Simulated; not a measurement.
## Single-point calculation of HfTe2

HfTe2 (3 atoms in the cell), computed with DFT, LDA, dispersion d3bj, plane waves, PAW, PAW set soft_1, no spin polarisation.

The structure derives from a Materials Project entry.

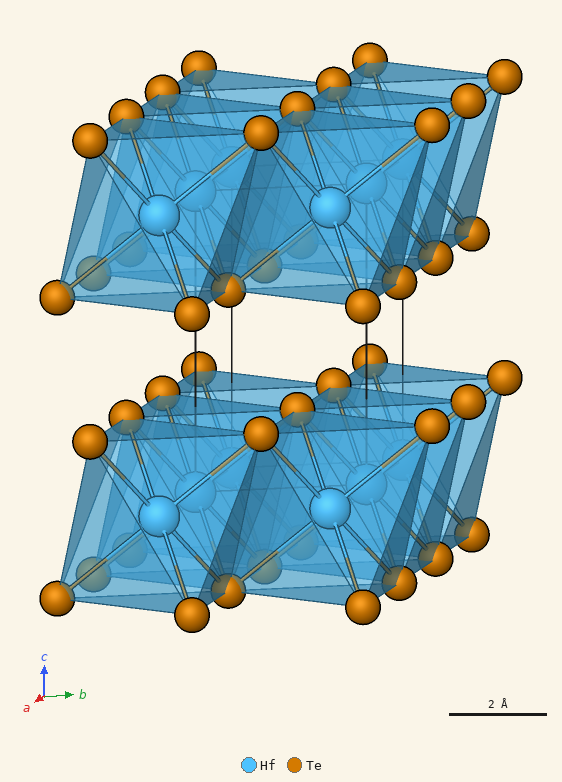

Figure 1. The input geometry (polyhedral view of the cell of the calculation, repeated 2 × 1 × 1, seen slightly off an axis; polyhedra are completed across the faces of the cell).

### Summary

| quantity | value |
| --- | --- |
| outcome | converged |
| space group (tolerance 0.01 Å) | P-3m1 (164) |
| electrons treated | 58 |
| free energy | −29135.9591 eV |
| Fermi energy | 13.176 eV |
| gap on the k-point mesh | none (metallic) |
| pressure | 0.03 GPa |
| largest force (length of the vector) | 0.005 eV/Å |
| hardware | 4 threads of Arm Neoverse N1, 98 GiB of memory available, shared host |
| wall time | 18 s (CPU time 66 s) |
| peak memory | 0.62 GiB |

### Remarks

Settings chosen away from the usual ones: accuracy set to medium; basis.ecutwfc removed. Notes on the run: the PAW datasets were made with another functional; the dispersion correction has no parameters fitted for this combination and takes those fitted for PBE. Spin–orbit coupling is left out, which matters for Hf.

### The input
```yaml
crystal:
  lattice:
    - [3.751789774, 0.0, 0.0]
    - [-1.875894887, 3.2491452539, 0.0]
    - [0.0, 0.0, 6.3262675048]
  atoms:
    - { symbol: Hf, position: [0.0, 0.0, 0.0] }
    - { symbol: Te, position: [0.3333333333, 0.6666666667, 0.2830703543] }
    - { symbol: Te, position: [0.6666666667, 0.3333333333, 0.7169296457] }
kpoints:
  mp_grid: { grid: [15, 15, 8] }
hamiltonian:
  xc: lda
  pseudopotentials: { kind: paw, paw: { folder: soft_1 } }
  dispersion: d3bj
scf:
  occupations: { method: gaussian, width: 0.1 }
output:
  forces: true
  eigenvalues: true
  stress: true
accuracy: medium
```

Launch command:
```bash
dft run input.yaml --threads 4 --pin off --max-ram 8192MiB --backend cpu --events-out ev --progress --plain --runs-dir out
```

### What the program printed
```
Warning: [file] the record states the generating functional pbe (its physics header spells it `PBE`), which answers neither for hamiltonian.xc's functional nor for the lda family's — results may be inconsistent (PPs are generated against a specific XC)
Warning: [file] the record states the generating functional pbe (its physics header spells it `PBE`), which answers neither for hamiltonian.xc's functional nor for the lda family's — results may be inconsistent (PPs are generated against a specific XC)
Warning: the engine holds no damping parameters fitted to this dispersion correction and functional, so the run takes those fitted to pbe (hamiltonian.dispersion, under Limitations)
Engine: dft, aarch64-unknown-linux-gnu
Pseudopotentials: kind: paw
Pseudopotential: Hf, paw, valence charge 26, recommended cutoff 420 eV (normal), [file]
Pseudopotential: Te, paw, valence charge 16, recommended cutoff 420 eV (normal), [file]
Functional definition: SPW92
  exchange = slater_x
  correlation = pw_c
Crystal: 3 atoms, lattice volume = 77.118 Å³
Basis set: ecut = 420 eV, 1533 PW (Γ)
Bands: 35, of which v1, the nominal top of the filled ones, is band 29 counted from 1 (28 counted from 0)
Symmetry: 12 space group operations
Space group: P-3m1 (ITA 164), of the structure as read, at distance tolerance 4.3e-5 Å
k-points: 192 of 1800
Non-local potential: Hf, projectors of the file, l = 0: 3, l = 1: 2, l = 2: 2, l = 3: 3
Non-local potential: Te, projectors of the file, l = 0: 2, l = 1: 2, l = 2: 2, l = 3: 1
PAW form: soft (Blöchl's): semilocal exchange-correlation on the pseudo side does not see the compensation charge
PAW frozen core: Hf, regenerated for the run's functional, and the local potential with it (the file was generated under x = pbe(κ = 0.804, μ = 0.2195149727645171), c = pbe(β = 0.06672455060314922))
PAW frozen core: Te, regenerated for the run's functional, and the local potential with it (the file was generated under x = pbe(κ = 0.804, μ = 0.2195149727645171), c = pbe(β = 0.06672455060314922))
PAW one-centre angular grid: Hf, 590 points (default); XC on 64 Gauss nodes
PAW one-centre angular grid: Te, 590 points (default); XC on 64 Gauss nodes
Initial density: superposition of atomic densities (chi_scale 0.1, normalization cell, long waves kept (reshape's long-wave potential 0.07 eV rms))
Initial wavefunctions: pseudopotential atomic-orbital guess
Functional: x = slater, c = lda
SCF iter   1: F=—  HF=-29142.122704 eV  |F-HF|=—  |Δ(HF+E_count)|=         —  Δρ=1.12e-1  dr2=4.48e1  ethr=3.10e-3  ⟨swp⟩=6.1  Hψ=26548  notcnv=0
preconditioner: auto → Kerker (q_TF=auto, 2.602 Å⁻¹)  [metal: Δε(μ)=0.015 eV  Ē_g=13.308 eV  σ=0.100 eV  W_gap=0.08  n_scr=22 (ndim 8)  ℏωp=23.2 eV  f_vac=0.002  D(μ)=0.79/eV (n_scr^D=2)]
SCF iter   2: F=—  HF=-29138.348847 eV  |F-HF|=—  |Δ(HF+E_count)|=    3.77e0  Δρ=6.16e-2  dr2=1.64e1  ethr=3.10e-3  ⟨swp⟩=3.1  Hψ=13157  notcnv=0  defer=212
SCF iter   3: F=—  HF=-29136.593398 eV  |F-HF|=—  |Δ(HF+E_count)|=    1.76e0  Δρ=2.13e-2  dr2=1.51e0  ethr=3.10e-3  ⟨swp⟩=3.7  Hψ=13587  notcnv=0  defer=214
SCF iter   4: F=—  HF=-29136.018871 eV  |F-HF|=—  |Δ(HF+E_count)|=   5.75e-1  Δρ=1.13e-2  dr2=3.14e-1  ethr=2.60e-3  ⟨swp⟩=2.6  Hψ=14662  notcnv=0  defer=226
SCF iter   5: F=—  HF=-29135.965629 eV  |F-HF|=—  |Δ(HF+E_count)|=   5.32e-2  Δρ=4.34e-3  dr2=2.60e-2  ethr=5.41e-4  ⟨swp⟩=2.8  Hψ=8796  notcnv=0  defer=227
SCF iter   6: F=—  HF=-29135.960305 eV  |F-HF|=—  |Δ(HF+E_count)|=   5.32e-3  Δρ=1.71e-3  dr2=4.71e-3  ethr=4.48e-5  ⟨swp⟩=2.7  Hψ=10999  notcnv=0  defer=225
SCF iter   7: F=—  HF=-29135.959267 eV  |F-HF|=—  |Δ(HF+E_count)|=   1.04e-3  Δρ=4.97e-4  dr2=3.69e-4  ethr=8.12e-6  ⟨swp⟩=2.0  Hψ=8030  notcnv=0  defer=225
SCF iter   8: F=—  HF=-29135.959153 eV  |F-HF|=—  |Δ(HF+E_count)|=   1.15e-4  Δρ=1.48e-4  dr2=2.24e-5  ethr=6.36e-7  ⟨swp⟩=2.0  Hψ=9859  notcnv=0  defer=225
SCF iter   9: F=—  HF=-29135.959144 eV  |F-HF|=—  |Δ(HF+E_count)|=   9.09e-6  Δρ=7.15e-5  dr2=6.67e-6  ethr=3.86e-8  ⟨swp⟩=2.0  Hψ=12203  notcnv=0  defer=225
SCF iter  10: F=—  HF=-29135.959142 eV  |F-HF|=—  |Δ(HF+E_count)|=   1.52e-6  Δρ=1.34e-5  dr2=2.10e-7  ethr=1.15e-8  ⟨swp⟩=3.0  Hψ=11860  notcnv=0  defer=225
SCF iter  11: F=-29135.959142 eV  HF=-29135.959142 eV  |F-HF|=1.48e-8  |Δ(HF+E_count)|=   7.88e-9  Δρ=5.34e-6  dr2=2.22e-8  ethr=1.72e-10  ⟨swp⟩=13.2  Hψ=35596  notcnv=0
SCF 1 converged in 11 iterations: F = -29135.959142 eV  dr2 = 2.22e-8
  greatest PAW one-centre occupation: 0.999 electrons in one spin orbital (limit 2), on the Te atom at site 2 (counted from 0), in its partial waves of l = 2
```

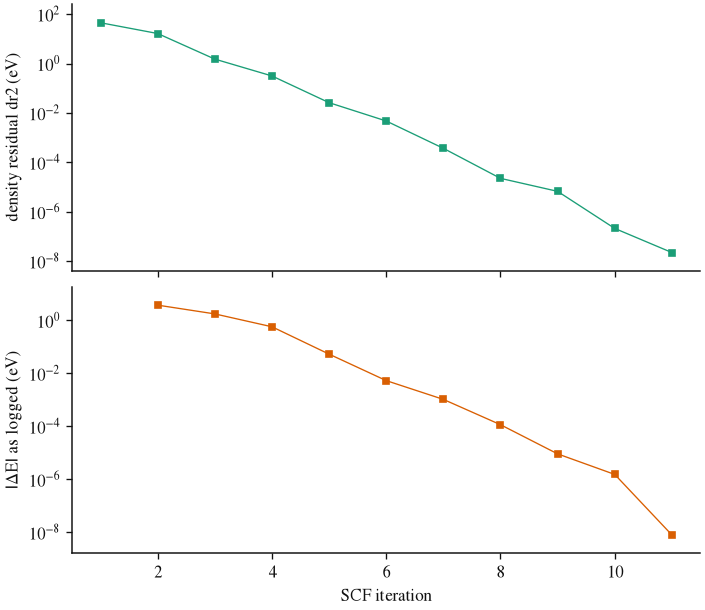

Figure 2. Convergence of the self-consistent field: density residual dr2 and size of the energy change against the SCF iteration. The residual falls at every step.

```
SCF converged after 11 iterations
Free energy (F): -29135.959142 eV
Harris-Foulkes:  -29135.959142 eV  (|F-HF|=1.48e-8)
Internal energy: -29135.954045 eV  (E = F + TS)
E sigma→0 (E₀):  -29135.956594 eV
Entropy (-TS):   -0.005097 eV (-1.699 meV/atom)
Fermi energy:    13.175593 eV
--- Per-component energies (eV) ---
  E_band       = -530.305879
  E_kinetic    = 760.245682
  E_local      = -10805.046354  (includes V_loc(G=0)·N_el)
  E_nonlocal   = 218.167709
  E_hartree    = 5313.366075
  E_xc         = -510.231322
  E_vxc        = -462.658581  (∫ρ·V_xc dr)
  E_paw        = -16494.653404  (= ΣΔE_a)
  E_vpaw       = -867.744734  (= ΣTr[D̂ρ^β])
  E_aug_tail   = 0.000259  (compensation charges beyond the density's cutoff)
  E_ewald      = -7620.084279
  E_disp       = -1.532785  (pairwise vdW)
  E_core_change = 3.814372  (= ΣΔE_core)
  E_smearing   = -0.005097  (= −TS)
  E_closure    = 0.000000  (closes the sum)
  Σ components = -29135.959142   (vs F -29135.959142, Δ=0.00e0)
--- Forces (eV/Å), atoms counted from 1 ---
  atom   1  Hf     0.00000000     0.00000000     0.00000000
  atom   2  Te     0.00000000     0.00000000     0.00469847
  atom   3  Te    -0.00000000    -0.00000000    -0.00469847
  max |Σ_I F_I| component: 2.31e-18 eV/Å
--- Stress (GPa, compression-positive) ---
        0.026585       0.000000       0.000000
       -0.000000       0.026585       0.000000
        0.000000       0.000000       0.033442
  P = ⅓ Tr σ = 0.0289 GPa (0.289 kbar)
--- Band table (eV; the first three rows and the last of 192) ---
  k-point 0: bands = ["-49.2204", "-23.3464", "-23.3464", "-23.3395", "-23.3395", "-23.3260", "-23.3249", "-23.3207", "-23.3207", "-23.3186", "-23.3186", "-17.8870", "-17.8368", "-17.8368", "0.0456", "0.7467", "0.7841", "0.7896", "0.7966", "0.7966", "0.8064", "0.8064", "2.1704", "6.9669", "11.1826", "11.1826", "13.6694", "13.8830", "14.0948", "14.0948", "14.2688", "14.2688", "17.0222", "17.0222", "17.7906"]
  k-point 1: bands = ["-49.2204", "-23.3474", "-23.3474", "-23.3385", "-23.3385", "-23.3260", "-23.3249", "-23.3209", "-23.3209", "-23.3185", "-23.3185", "-17.8870", "-17.8368", "-17.8368", "0.0991", "0.7471", "0.7842", "0.7896", "0.7965", "0.7965", "0.8065", "0.8065", "2.0389", "7.1874", "11.2038", "11.2038", "12.9072", "13.9998", "13.9998", "14.2625", "14.2625", "14.3528", "17.1669", "17.1669", "17.8597"]
  k-point 2: bands = ["-49.2204", "-23.3491", "-23.3491", "-23.3367", "-23.3367", "-23.3259", "-23.3249", "-23.3212", "-23.3212", "-23.3182", "-23.3182", "-17.8871", "-17.8368", "-17.8368", "0.2556", "0.7493", "0.7846", "0.7896", "0.7965", "0.7965", "0.8065", "0.8065", "1.7111", "7.7801", "11.2582", "11.2582", "11.8683", "13.7907", "13.7907", "14.2443", "14.2443", "14.6479", "17.5171", "17.5171", "18.0630"]
  k-point 191: bands = ["-49.2161", "-23.3547", "-23.3457", "-23.3457", "-23.3336", "-23.3181", "-23.3181", "-23.3176", "-23.3161", "-23.3161", "-23.3145", "-17.9310", "-17.9310", "-17.8396", "0.7711", "0.7791", "0.7818", "0.7818", "0.8000", "0.8000", "0.8075", "2.3912", "2.3912", "8.6436", "8.6436", "8.9490", "9.4763", "11.1398", "11.1398", "14.8059", "14.8059", "15.1720", "18.4978", "18.4978", "19.6398"]
```

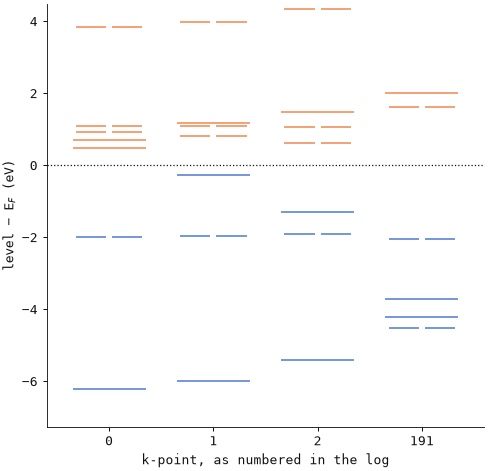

Figure 3. Kohn–Sham levels near the Fermi level (dotted) at the few k-points that the log prints; levels within 0.02 eV of each other stand side by side. The system is metallic on the full mesh.
